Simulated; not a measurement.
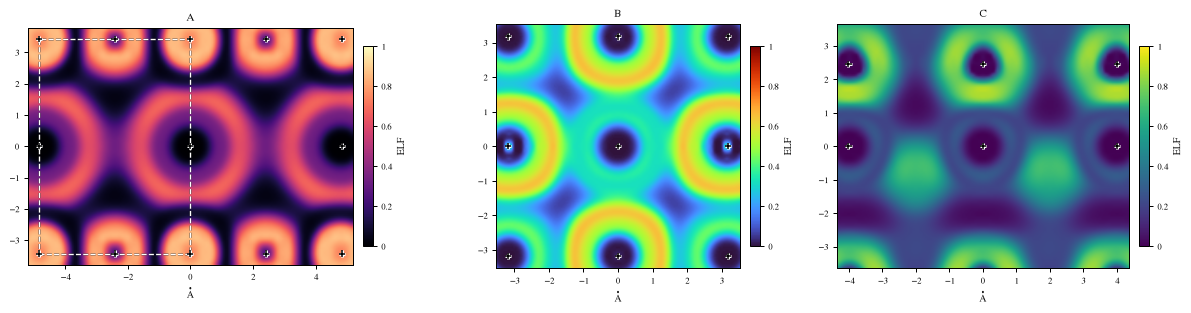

The ELF of 3 systems, each on a plane through atoms (crosses mark nuclei in the plane).

All numbers below come from DFT PBE, scalar-relativistic, plane waves, PAW.

System 1: InP, the (010) plane of the conventional cell. Space group P6₃mc; a structure from a database of computed crystals, not necessarily the ambient phase; changed on purpose from its base cell (equal strain along all axes, cell held, atoms relaxed: -4.5 %); computed pressure about 11 GPa in this cell.

```
CELL_PARAMETERS angstrom
4.01814 0.00000 0.00000
-2.00907 3.47981 0.00000
0.00000 0.00000 6.59152
ATOMIC_POSITIONS crystal
In 0.66667 0.33333 0.50037
In 0.33333 0.66667 0.00037
P 0.66667 0.33333 0.87463
P 0.33333 0.66667 0.37463
```

System 2: SnTe2Pb, the (11̄0) plane of the conventional cell. Space group P4/mmm; a structure from a database of computed crystals, not necessarily the ambient phase; changed on purpose from its base cell (volume × 0.94, shape and atoms relaxed); computed pressure about 3 GPa in this cell.

```xyz
4
Lattice="4.4994 0.0000 0.0000 0.0000 4.4994 0.0000 0.0000 0.0000 6.3608" Properties=species:S:1:pos:R:3 pbc="T T T"
Sn    2.2497    2.2497    3.1804
Te    0.0000    0.0000    3.1804
Te    2.2497    2.2497    0.0000
Pb    0.0000    0.0000    0.0000
```

System 3: Ca3SnO, the (101̄) plane of the conventional cell. Space group Pm-3m.

```cif
data_structure
_symmetry_space_group_name_H-M 'P 1'
_symmetry_Int_Tables_number 1
_cell_length_a 4.8437
_cell_length_b 4.8437
_cell_length_c 4.8437
_cell_angle_alpha 90.000
_cell_angle_beta 90.000
_cell_angle_gamma 90.000
_cell_volume 113.64
loop_
_atom_site_label
_atom_site_type_symbol
_atom_site_fract_x
_atom_site_fract_y
_atom_site_fract_z
_atom_site_occupancy
Ca1 Ca 0.00000 0.50000 0.50000 1
Ca2 Ca 0.50000 0.00000 0.50000 1
Ca3 Ca 0.50000 0.50000 0.00000 1
Sn1 Sn 0.00000 0.00000 0.00000 1
O1 O 0.50000 0.50000 0.50000 1
```

Which map belongs to which system?

Panel A is system 3, Ca3SnO: the plane holds Ca, Sn and O. Ca–O (2.42 Å): the ELF peaks at about 0.80 in the valence shell of O, 0.7 Å from its nucleus, and is about 0.10 at the midpoint; no localised pair shows between them. Panel B is system 2, SnTe2Pb: the plane holds Sn, Te and Pb. Sn–Te (3.18 Å): the ELF peaks at about 0.65 in the valence shell of Te, 1.3 Å from its nucleus, and drops to about 0.35 between the two atoms. Panel C is system 1, InP: the plane holds In and P. In–P (2.47 Å): the ELF peaks at about 0.90 in the valence shell of P, 0.8 Å from its nucleus, and is about 0.50 at the midpoint.

Wall times: PBE relaxation (4 atoms), 27 s; PBE fixed-volume relaxation (4 atoms), 28 s; PBE single point (5 atoms), 73 s. They ran on one thread of Intel Xeon Platinum 8488C (Sapphire Rapids). Launch command: `dft run input.yaml --threads 1 --pin off --max-ram 2560MiB --backend cpu --events-out ev --progress --plain --runs-dir out`. Each time covers all that its run computed. The hosts were shared, and the program was a development build.
